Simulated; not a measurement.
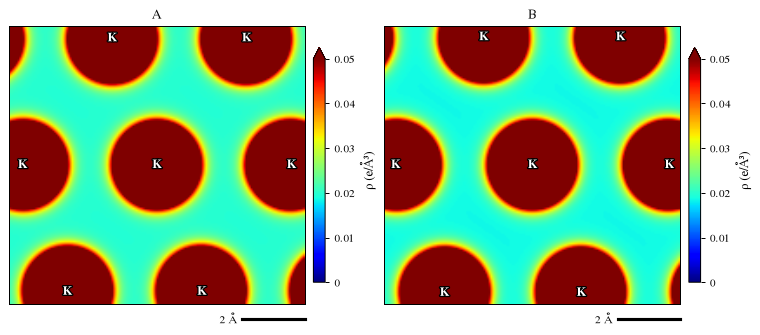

K. The valence pseudo-density of two cells that differ in size and shape, on the (100) plane of each (indices in the axes of the calculation cell), at one length scale and on one colour scale: B has 64.8 Å³ an atom and A 61.5.

Computed without spin polarisation.

These are results of an electronic-structure code, DFT PBEsol, scalar-relativistic, plane waves, PAW, not measurements.

The density is the valence pseudo-density of a PAW calculation; it isn't the true density close to the nuclei.

The larger cell:

```
K
1.0
    -2.48710    2.48710    2.61800
     2.48710   -2.48710    2.61800
     2.48710    2.48710   -2.61800
K
1
Direct
  0.00000 0.00000 0.00000
```

The smaller cell: a = 4.308 Å, b = 4.308 Å, c = 4.308 Å, α = 109.47°, β = 109.47°, γ = 109.47°.

**What changes from the larger cell to the smaller?**

From the larger cell to the smaller, the shortest K–K contact goes from 4.38 to 4.31 Å, and the density at its midpoint from 0.02 to 0.02 e/Å³; the pressure goes from 0.4 to 0.7 GPa.

Run times: of two timed runs behind this (PBEsol single point), the shorter needed 3.8 s of wall time and the longer 9.6 s, on one thread of Arm Neoverse V1. The hosts were shared, and the program was a development build.
